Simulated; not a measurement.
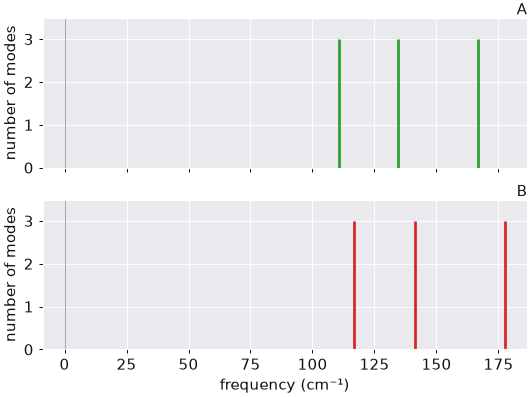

The figure compares two calculations of the zone-centre optical phonon frequencies (the three acoustic modes are left out). The first is for ZrPt₃, space group Pm-3m (No. 221).

Structure:
```
CELL_PARAMETERS angstrom
3.99717 0.00000 0.00000
0.00000 3.99717 0.00000
0.00000 0.00000 3.99717
ATOMIC_POSITIONS crystal
Zr 0.00000 0.00000 0.00000
Pt 0.00000 0.50000 0.50000
Pt 0.50000 0.00000 0.50000
Pt 0.50000 0.50000 0.00000
```

How it was computed, with an electronic-structure code: harmonic phonon frequencies at the zone centre with atoms at rest in the given cell, without the long-range term of polar modes, the three translations left out, imaginary frequencies are negative; plane waves with PAW datasets, Γ-centred k mesh. Level: PBEsol, no spin polarisation.

```json
{"setting": "wave cutoff", "value": "420 eV"}
{"setting": "k mesh", "value": "10×10×10"}
{"setting": "occupations", "value": "Fermi–Dirac"}
{"setting": "smearing width", "value": "0.15 eV"}
{"setting": "pressure", "value": "0 GPa"}
{"setting": "phonon method", "value": "linear response"}
```

In the second, the cell is expanded by 2.0 % in volume, to 16.29 Å³/atom.

Q: Which of A and B is the second calculation, and what did the change do?

A: A. The highest mode falls from 177.5 to 166.8 cm⁻¹ (−6.0 %) and the lowest optical mode falls from 116.8 to 110.7 cm⁻¹ (−5.2 %). The shift of the highest mode amounts to a Grüneisen parameter of 3.14.

For both, limits of the calculation: metal sensitive to the k mesh.

Two timed runs behind this (PBEsol phonon) took 3.6 min of wall time each, on one thread of Arm Neoverse V2. Launch command: `dft run input.yaml --threads 1 --pin off --max-ram 3072MiB --backend cpu --events-out ev --progress --plain --runs-dir out`. The hosts were shared with other jobs. The program was a development build.
